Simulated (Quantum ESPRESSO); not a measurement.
**MnSe: projected density-of-states run (part 1 of 2)**

MnSe (Fm-3m, 2 atoms in the cell), computed with Kohn-Sham DFT of a periodic cell, PBEsol, DFT+U, GBRV 1.5 PBEsol, spin-polarised (Quantum ESPRESSO 7.5).

The structure derives from an entry of the Crystallography Open Database.

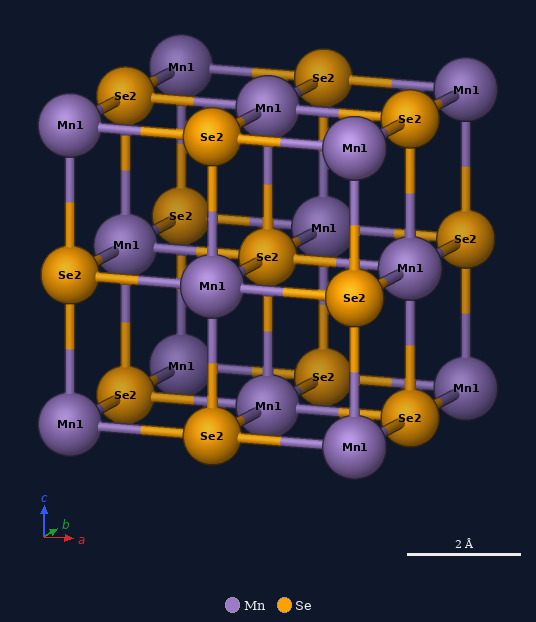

Fig. 1: The structure as given in the input (ball-and-stick view of the cell 4 times as large as that of the calculation, set on its symmetry axes, seen slightly off an axis; atoms are numbered from 1 in the order of the input). Near neighbours in the crystal (not all of them lie inside the picture): Mn has 6 Se at 2.72 Å; Se has 6 Mn at 2.72 Å.

**Input file**
```
&CONTROL
  calculation = 'scf'
  prefix = 'pwscf'
  outdir = './tmp'
  pseudo_dir = './pseudo'
  tprnfor = .true.
  tstress = .true.
  disk_io = 'low'
/
&SYSTEM
  ibrav = 0
  nat = 2
  ntyp = 2
  ecutwfc = 45
  ecutrho = 360
  nbnd = 20
  occupations = 'smearing'
  smearing = 'gaussian'
  degauss = 0.00367493
  nspin = 2
  starting_magnetization(1) = 0.3333
  starting_magnetization(2) = 0
/
&ELECTRONS
  conv_thr = 8d-08
  electron_maxstep = 120
  mixing_beta = 0.3
  mixing_ndim = 12
/
ATOMIC_SPECIES
Mn    54.9380 mn_pbesol_v1.5.uspp.F.UPF
Se    78.9710 se_pbesol_v1.uspp.F.UPF
CELL_PARAMETERS angstrom
   0.0000000000    2.7239995800    2.7239995800
   2.7239995800    0.0000000000    2.7239995800
   2.7239995800    2.7239995800    0.0000000000
ATOMIC_POSITIONS crystal
Mn     0.0000000000    0.0000000000    0.0000000000
Se     0.5000000000    0.5000000000    0.5000000000
K_POINTS automatic
3 3 3 0 0 0
HUBBARD {atomic}
U Mn-3d 2.0
```

**File nscf.in**
```
&CONTROL
  calculation = 'nscf'
  prefix = 'pwscf'
  outdir = './tmp'
  pseudo_dir = './pseudo'
  disk_io = 'low'
/
&SYSTEM
  ibrav = 0
  nat = 2
  ntyp = 2
  ecutwfc = 45
  ecutrho = 360
  nbnd = 20
  occupations = 'tetrahedra_opt'
  nspin = 2
  starting_magnetization(1) = 0.3333
  starting_magnetization(2) = 0
/
&ELECTRONS
  conv_thr = 1d-08
  electron_maxstep = 120
  mixing_beta = 0.3
  mixing_ndim = 12
/
ATOMIC_SPECIES
Mn    54.9380 mn_pbesol_v1.5.uspp.F.UPF
Se    78.9710 se_pbesol_v1.uspp.F.UPF
CELL_PARAMETERS angstrom
   0.0000000000    2.7239995800    2.7239995800
   2.7239995800    0.0000000000    2.7239995800
   2.7239995800    2.7239995800    0.0000000000
ATOMIC_POSITIONS crystal
Mn     0.0000000000    0.0000000000    0.0000000000
Se     0.5000000000    0.5000000000    0.5000000000
K_POINTS automatic
5 5 5 0 0 0
HUBBARD {atomic}
U Mn-3d 2.0
```

**File projwfc.in**
```
&PROJWFC
  prefix = 'pwscf'
  outdir = './tmp'
  filpdos = 'p'
  Emin = -5
  Emax = 20
  DeltaE = 0.05
/
```

Run on 1 thread of AMD EPYC (Zen 4), 16 GiB of memory available, shared host.

Launch command:
```bash
OMP_NUM_THREADS=1 pw.x -in pw.in > pw.out
OMP_NUM_THREADS=1 pw.x -in nscf.in > nscf.out
OMP_NUM_THREADS=1 projwfc.x -in projwfc.in > projwfc.out
```

**What the program printed**
```
This program is part of the open-source Quantum ESPRESSO suite
     for quantum simulation of materials; please cite
         "P. Giannozzi et al., J. Phys.:Condens. Matter 21 395502 (2009);
         "P. Giannozzi et al., J. Phys.:Condens. Matter 29 465901 (2017);
         "P. Giannozzi et al., J. Chem. Phys. 152 154105 (2020);
          URL
     in publications or presentations arising from this work. More details at

     Message from routine setup:
     using ibrav=0 with symmetry is DISCOURAGED, use correct ibrav instead

     G-vector sticks info
     --------------------
     sticks:   dense  smooth     PW     G-vecs:    dense   smooth      PW
     Sum        1303     661    199                31283    11113    1807

     Using Slab Decomposition

     bravais-lattice index     =            0
     lattice parameter (alat)  =       7.2798  a.u.
     unit-cell volume          =     272.8021 (a.u.)^3
     number of atoms/cell      =            2
     number of atomic types    =            2
     number of electrons       =        21.00
     number of Kohn-Sham states=           20
     kinetic-energy cutoff     =      45.0000  Ry
     charge density cutoff     =     360.0000  Ry
     scf convergence threshold =      8.0E-08
     mixing beta               =       0.3000
     number of iterations used =           12  plain     mixing
     Exchange-correlation= SLA  PW   PSX  PSC
                           (   1   4  10   8   0   0   0)
     Hubbard projectors: atomic
     Hubbard parameters of DFT+U (Dudarev formulation) in eV:
     U(Mn-3d) =  2.0000

     Internal variables: lda_plus_u =T, lda_plus_u_kind = 0

     Internal variables: orbital_resolved =F, hub_pot_fix =F, apply_U = F

     celldm(1)=   7.279824  celldm(2)=   0.000000  celldm(3)=   0.000000
     celldm(4)=   0.000000  celldm(5)=   0.000000  celldm(6)=   0.000000

     crystal axes: (cart. coord. in units of alat)
               a(1) = (   0.000000   0.707107   0.707107 )
               a(2) = (   0.707107   0.000000   0.707107 )
               a(3) = (   0.707107   0.707107   0.000000 )

     reciprocal axes: (cart. coord. in units 2 pi/alat)
               b(1) = ( -0.707107  0.707107  0.707107 )
               b(2) = (  0.707107 -0.707107  0.707107 )
               b(3) = (  0.707107  0.707107 -0.707107 )

     PseudoPot. # 1 for Mn read from file:
     mn_pbesol_v1.5.uspp.F.UPF
     Pseudo is Ultrasoft + core correction, Zval = 15.0
     Generated by new atomic code, or converted to UPF format
     Using radial grid of  859 points,  6 beta functions with:
                l(1) =   0
                l(2) =   0
                l(3) =   1
                l(4) =   1
                l(5) =   2
                l(6) =   2
     Q(r) pseudized with  8 coefficients,  rinner =    0.950   0.950   0.950
                                                       0.950   0.950

     PseudoPot. # 2 for Se read from file:
     se_pbesol_v1.uspp.F.UPF
     Pseudo is Ultrasoft + core correction, Zval =  6.0
     Generated by new atomic code, or converted to UPF format
     Using radial grid of  877 points,  6 beta functions with:
                l(1) =   0
                l(2) =   0
                l(3) =   1
                l(4) =   1
                l(5) =   2
                l(6) =   2
     Q(r) pseudized with  8 coefficients,  rinner =    1.300   1.300   1.300
                                                       1.300   1.300

     atomic species   valence    mass     pseudopotential
     Mn               15.00    54.93800     Mn( 1.00)
     Se                6.00    78.97100     Se( 1.00)

     Starting magnetic structure
     atomic species   magnetization
     Mn              0.333
     Se              0.000

     48 Sym. Ops., with inversion, found

   Cartesian axes

     site n.     atom                  positions (alat units)
         1        Mn     tau(   1) = (   0.0000000   0.0000000   0.0000000  )
         2        Se     tau(   2) = (   0.7071068   0.7071068   0.7071068  )

     number of k points=     4  Gaussian smearing, width (Ry)=  0.0037
                       cart. coord. in units 2pi/alat
        k(    1) = (   0.0000000   0.0000000   0.0000000), wk =   0.0370370
        k(    2) = (   0.2357023   0.2357023  -0.2357023), wk =   0.2962963
        k(    3) = (   0.4714045   0.0000000  -0.0000000), wk =   0.2222222
        k(    4) = (  -0.0000000  -0.4714045   0.4714045), wk =   0.4444444

     Dense  grid:    31283 G-vectors     FFT dimensions: (  45,  45,  45)

     Smooth grid:    11113 G-vectors     FFT dimensions: (  32,  32,  32)

     Check: negative core charge=   -0.000008
     Generating pointlists ...
     new r_m :   0.2917 (alat units)  2.1234 (a.u.) for type    1
     new r_m :   0.2917 (alat units)  2.1234 (a.u.) for type    2

     Initial potential from superposition of free atoms

     starting charge      20.4999, renormalised to      21.0000

     STARTING HUBBARD OCCUPATIONS:

     =================== HUBBARD OCCUPATIONS ===================
     ------------------------ ATOM    1 ------------------------
     Tr[ns(  1)] (up, down, total) =   5.00000  0.00000  5.00000
     Atomic magnetic moment for atom   1 =   5.00000
     SPIN  1
     eigenvalues:
       1.000  1.000  1.000  1.000  1.000
     eigenvectors (columns):
       1.000  0.000  0.000  0.000  0.000
       0.000  1.000  0.000  0.000  0.000
       0.000  0.000  1.000  0.000  0.000
       0.000  0.000  0.000  1.000  0.000
       0.000  0.000  0.000  0.000  1.000
     occupation matrix ns (before diag.):
       1.000  0.000  0.000  0.000  0.000
       0.000  1.000  0.000  0.000  0.000
       0.000  0.000  1.000  0.000  0.000
       0.000  0.000  0.000  1.000  0.000
       0.000  0.000  0.000  0.000  1.000
     SPIN  2
     eigenvalues:
       0.000  0.000  0.000  0.000  0.000
     eigenvectors (columns):
       1.000  0.000  0.000  0.000  0.000
       0.000  1.000  0.000  0.000  0.000
       0.000  0.000  1.000  0.000  0.000
       0.000  0.000  0.000  1.000  0.000
       0.000  0.000  0.000  0.000  1.000
     occupation matrix ns (before diag.):
       0.000  0.000  0.000  0.000  0.000
       0.000  0.000  0.000  0.000  0.000
       0.000  0.000  0.000  0.000  0.000
       0.000  0.000  0.000  0.000  0.000
       0.000  0.000  0.000  0.000  0.000

     Number of occupied Hubbard levels =    5.0000

     Atomic wfc used for Hubbard projectors are NOT orthogonalized

     Starting wfcs are   17 randomized atomic wfcs +    3 random wfcs

     Self-consistent Calculation

     iteration #  1     ecut=    45.00 Ry     beta= 0.30
     Davidson diagonalization with overlap
     ethr =  1.00E-02,  avg # of iterations =  5.2

     =================== HUBBARD OCCUPATIONS ===================
     ------------------------ ATOM    1 ------------------------
     Tr[ns(  1)] (up, down, total) =   4.85988  0.29083  5.15071
     Atomic magnetic moment for atom   1 =   4.56905
     SPIN  1
     eigenvalues:
       0.971  0.971  0.972  0.972  0.972
     eigenvectors (columns):
       0.438  0.899 -0.000  0.000  0.000
       0.000  0.000  0.294  0.716 -0.633
       0.000 -0.000  0.377  0.522  0.765
      -0.899  0.438  0.000 -0.000 -0.000
      -0.000 -0.000 -0.878  0.464  0.116
     occupation matrix ns (before diag.):
       0.971 -0.000  0.000  0.000  0.000
      -0.000  0.972 -0.000  0.000  0.000
       0.000 -0.000  0.972  0.000  0.000
       0.000  0.000  0.000  0.971 -0.000
       0.000  0.000  0.000 -0.000  0.972
     SPIN  2
     eigenvalues:
       0.027  0.027  0.027  0.106  0.106
     eigenvectors (columns):
      -0.000 -0.000 -0.000  0.328 -0.945
      -0.283  0.564 -0.776 -0.000 -0.000
      -0.393  0.670  0.630 -0.000  0.000
       0.000  0.000  0.000 -0.945 -0.328
       0.875  0.483  0.032  0.000 -0.000
     occupation matrix ns (before diag.):
       0.106 -0.000 -0.000  0.000  0.000
      -0.000  0.027 -0.000  0.000  0.000
      -0.000 -0.000  0.027  0.000  0.000
       0.000  0.000  0.000  0.106 -0.000
       0.000  0.000  0.000 -0.000  0.027

     Number of occupied Hubbard levels =    5.1507

     total energy              =    -254.24514744 Ry
     estimated scf accuracy    <       0.54321916 Ry

     total magnetization       =     5.00 Bohr mag/cell
     absolute magnetization    =     5.00 Bohr mag/cell

     iteration #  2     ecut=    45.00 Ry     beta= 0.30
     Davidson diagonalization with overlap
     ethr =  2.59E-03,  avg # of iterations =  1.6

     total energy              =    -254.34804930 Ry
     estimated scf accuracy    <       0.01912712 Ry

     total magnetization       =     5.00 Bohr mag/cell
     absolute magnetization    =     5.00 Bohr mag/cell

     iteration #  3     ecut=    45.00 Ry     beta= 0.30
     Davidson diagonalization with overlap
     ethr =  9.11E-05,  avg # of iterations =  3.1

     negative rho (up, down):  0.000E+00 3.051E-04

     total energy              =    -254.35399524 Ry
     estimated scf accuracy    <       0.00934421 Ry

     total magnetization       =     5.00 Bohr mag/cell
     absolute magnetization    =     5.00 Bohr mag/cell

     iteration #  4     ecut=    45.00 Ry     beta= 0.30
     Davidson diagonalization with overlap
     ethr =  4.45E-05,  avg # of iterations =  1.5

     negative rho (up, down):  0.000E+00 3.059E-04

     total energy              =    -254.35543137 Ry
     estimated scf accuracy    <       0.00147626 Ry

     total magnetization       =     5.00 Bohr mag/cell
     absolute magnetization    =     5.00 Bohr mag/cell

     iteration #  5     ecut=    45.00 Ry     beta= 0.30
     Davidson diagonalization with overlap
     ethr =  7.03E-06,  avg # of iterations =  3.9

     negative rho (up, down):  0.000E+00 3.135E-04

     total energy              =    -254.35474594 Ry
     estimated scf accuracy    <       0.00195882 Ry

     total magnetization       =     5.00 Bohr mag/cell
     absolute magnetization    =     5.00 Bohr mag/cell

     iteration #  6     ecut=    45.00 Ry     beta= 0.30
     Davidson diagonalization with overlap
     ethr =  7.03E-06,  avg # of iterations =  2.0

     negative rho (up, down):  0.000E+00 3.108E-04

     total energy              =    -254.35501535 Ry
     estimated scf accuracy    <       0.00005603 Ry

     total magnetization       =     5.00 Bohr mag/cell
     absolute magnetization    =     5.00 Bohr mag/cell

     iteration #  7     ecut=    45.00 Ry     beta= 0.30
     Davidson diagonalization with overlap
     ethr =  2.67E-07,  avg # of iterations =  4.2

     negative rho (up, down):  0.000E+00 3.073E-04

     total energy              =    -254.35502208 Ry
     estimated scf accuracy    <       0.00005295 Ry

     total magnetization       =     5.00 Bohr mag/cell
     absolute magnetization    =     5.00 Bohr mag/cell

     iteration #  8     ecut=    45.00 Ry     beta= 0.30
     Davidson diagonalization with overlap
     ethr =  2.52E-07,  avg # of iterations =  2.1

     negative rho (up, down):  0.000E+00 3.069E-04

     total energy              =    -254.35503991 Ry
     estimated scf accuracy    <       0.00001053 Ry

     total magnetization       =     5.00 Bohr mag/cell
     absolute magnetization    =     5.00 Bohr mag/cell

     iteration #  9     ecut=    45.00 Ry     beta= 0.30
     Davidson diagonalization with overlap
     ethr =  5.01E-08,  avg # of iterations =  1.5
```

Time and hardware: the Quantum ESPRESSO run behind this (2 atoms in its input) needed 19 s of wall time on one thread of AMD EPYC 9R14 (Zen 4). The machine was shared with other jobs, which can slow a run.
